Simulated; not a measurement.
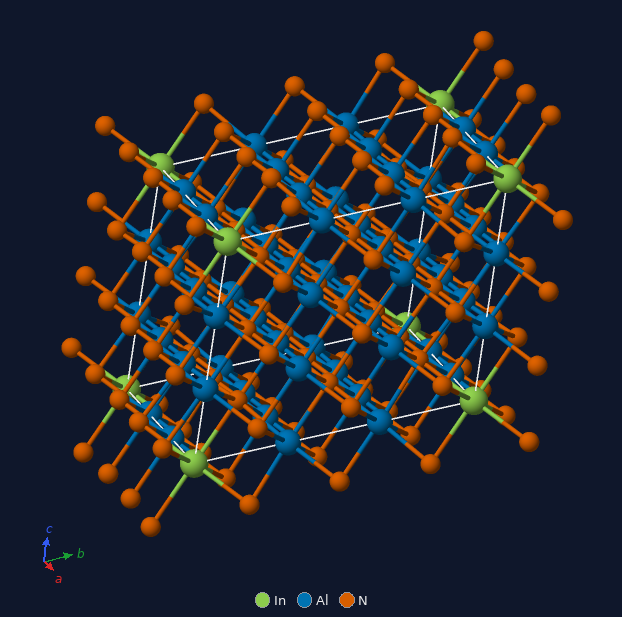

We look at a ball-and-stick model of the crystal slightly off an axis. The wireframe shows the simulation cell. Some neighbours outside the box are added.

Cell constants: a = 8.354 Å, b = 8.354 Å, c = 8.354 Å, α = 60.00°, β = 60.00°, γ = 60.00°.

The composition is Al$_{26}$InN$_{27}$.

State the lattice type.

Face-centred cubic.

Describe the environment of the In atoms.

Each In has six N in an octahedral arrangement at about 2.1 Å. Some metal-metal contacts may not be counted.

What is the topology of the bonding, in broad terms?

The bonds build a three-dimensional framework.

The structure comes from an entry, possibly a prediction, of the Crystallography Open Database, repeated into a supercell with a point defect put in. The atoms were relaxed in a fixed cell with DFT, PBE, plane-wave PAW, scalar-relativistic.

At this level of theory the cell isn't at rest (compressed, at 38 GPa), so its distances can differ from those at equilibrium, the more so the softer the solid.

Cost: the run behind this (54 atoms in its input) took 2.5 min (wall time) on one thread of Arm Neoverse V2, with a peak memory of 0.96 GiB. The host was shared with other jobs. The program was a development build.
